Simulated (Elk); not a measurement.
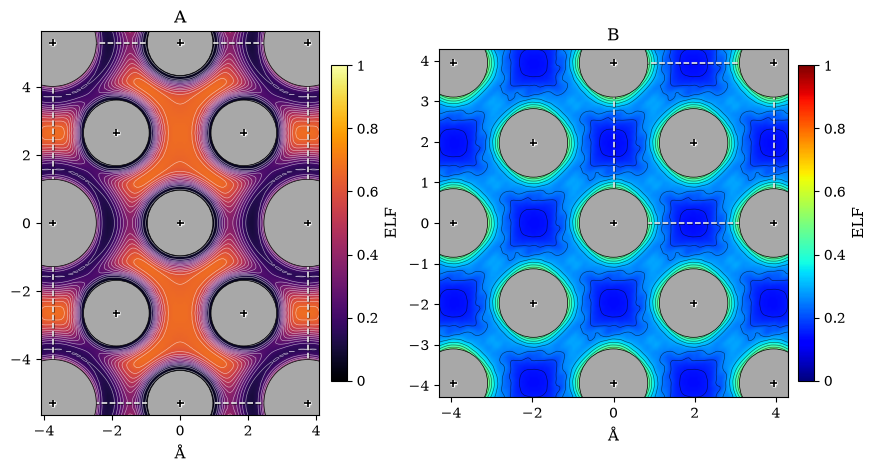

The ELF of 2 systems, each on a plane through atoms (crosses mark nuclei in the plane; grey discs cover the cores).

Method: DFT, PBE, all-electron APW+lo, Dirac cores, scalar-relativistic bands (Elk).

System 1: LaMg₃, the (011) plane of the conventional cell. Space group Fm-3m.

```cif
data_structure
_symmetry_space_group_name_H-M 'P 1'
_symmetry_Int_Tables_number 1
_cell_length_a 7.4930
_cell_length_b 7.4930
_cell_length_c 7.4930
_cell_angle_alpha 90.000
_cell_angle_beta 90.000
_cell_angle_gamma 90.000
_cell_volume 420.69
loop_
_atom_site_label
_atom_site_type_symbol
_atom_site_fract_x
_atom_site_fract_y
_atom_site_fract_z
_atom_site_occupancy
La1 La 0.00000 0.00000 0.00000 1
La2 La 0.50000 0.50000 0.00000 1
La3 La 0.50000 0.00000 0.50000 1
La4 La 0.00000 0.50000 0.50000 1
Mg1 Mg 0.50000 0.00000 0.00000 1
Mg2 Mg 0.00000 0.50000 0.00000 1
Mg3 Mg 0.00000 0.00000 0.50000 1
Mg4 Mg 0.50000 0.50000 0.50000 1
Mg5 Mg 0.25000 0.25000 0.25000 1
Mg6 Mg 0.75000 0.75000 0.25000 1
Mg7 Mg 0.75000 0.25000 0.75000 1
Mg8 Mg 0.25000 0.75000 0.75000 1
Mg9 Mg 0.75000 0.25000 0.25000 1
Mg10 Mg 0.25000 0.75000 0.25000 1
Mg11 Mg 0.25000 0.25000 0.75000 1
Mg12 Mg 0.75000 0.75000 0.75000 1
```

System 2: Pt, the (001) plane of the conventional cell. Space group Fm-3m; a structure from a database of computed crystals, not necessarily the ambient phase.

```yaml
crystal:
  lattice:
    - [3.94315, 0.00000, 0.00000]
    - [0.00000, 3.94315, 0.00000]
    - [0.00000, 0.00000, 3.94315]
  atoms:
    - { symbol: Pt, position: [0.00000, 0.00000, 0.00000] }
    - { symbol: Pt, position: [0.50000, 0.50000, 0.00000] }
    - { symbol: Pt, position: [0.50000, 0.00000, 0.50000] }
    - { symbol: Pt, position: [0.00000, 0.50000, 0.50000] }
```

Question: Which map belongs to which system?

Answer: Panel A is system 1, LaMg₃: the plane holds La and Mg. La–Mg (3.24 Å): the ELF is about 0.15 at the midpoint; no shared electron pair shows on this line. Panel B is system 2, Pt: the plane holds Pt. Pt–Pt (2.79 Å): the ELF is about 0.30 at the midpoint: no shared electron pair shows on this line.

Of two timed runs behind this, the shorter took 71 s of wall time and the longer 2.3 min, on one thread of Arm Neoverse N1 or Intel Xeon Platinum 8375C (Ice Lake). Launch command: `OMP_NUM_THREADS=1 elk`. The hosts were shared, so the times are rough.
